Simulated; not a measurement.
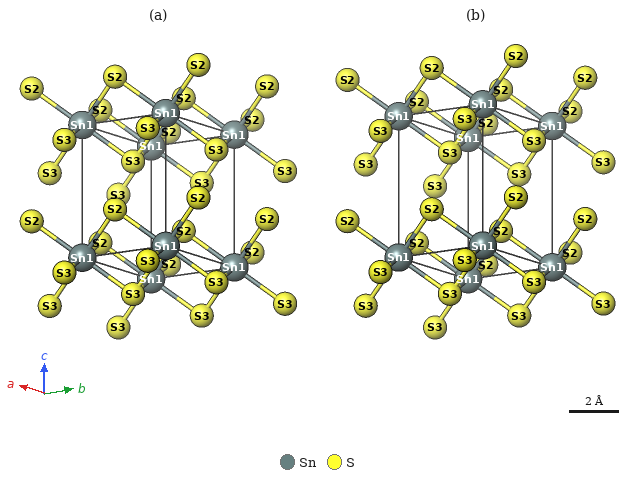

The structure of solid SnS2 (set up in P-3m1) before (left) and after (right) a relaxation, at one scale.

A ball-and-stick model of the cell of the calculation, seen from a free direction.

Method: DFT r2SCAN, scalar-relativistic, plane waves, PAW; settings changed.

Input
```yaml
crystal:
  lattice:
    - [3.639, 0.0, 0.0]
    - [-1.8195, 3.1514664444, 0.0]
    - [0.0, 0.0, 5.868]
  atoms:
    - { symbol: Sn, position: [0.0, 0.0, 0.0] }
    - { symbol: S, position: [0.3333333333, 0.6666666667, 0.25] }
    - { symbol: S, position: [0.6666666667, 0.3333333333, 0.75] }
basis:
  ecutwfc: 500
kpoints:
  mp_grid: { grid: [6, 6, 4] }
hamiltonian:
  xc: r2scan
scf:
  occupations: { method: gaussian, width: 0.02 }
  mixing: { algorithm: anderson, beta: 0.001, ndim: 1 }
  max_iter: 75
output:
  forces: true
  eigenvalues: true
  stress: true
relax:
  adjacent_minimum: "off"
  f_tol: 0.02
  max_steps: 70
  cell: { stress_tol: 0.1 }
```

Run as
```bash
dft run input.yaml --threads 2 --pin off --max-ram 5120MiB --backend cpu --events-out ev --progress --plain --runs-dir out
```

### Summarise the run.

The run was cut off at its time limit before the program reported convergence, but its last step already meets the force threshold: the largest component is 0.0011 eV/Å against 0.02 eV/Å. The pressure is within 0.01 GPa of its target. The input was poor on purpose: mixing far too weak. The largest moves relative to the cell, 0.10 Å, are those of S2 and S3. S3 goes along +c. Sn stays in place. The drawn cell changes as follows: a = b 3.639 → 3.675 Å (+1.0 %), c 5.868 → 6.245 Å (+6.4 %); the volume changes by +8.5 %. Some distances before and after: Sn1–S2 2.562 → 2.576 Å. The space group stays P-3m1 (No. 164). The energy falls by 9.9 meV per atom in 4 accepted moves (5 points after the start). The largest force component goes from 0.023 to 0.0011 eV/Å. Pressure: 2.10 GPa at the start and 0.01 GPa at the end. The line search rejected the trial step at point 1 of the run, counted from 0. The run took 82 s on 2 threads of Arm Neoverse V2, on a shared host, peak memory 0.49 GiB.
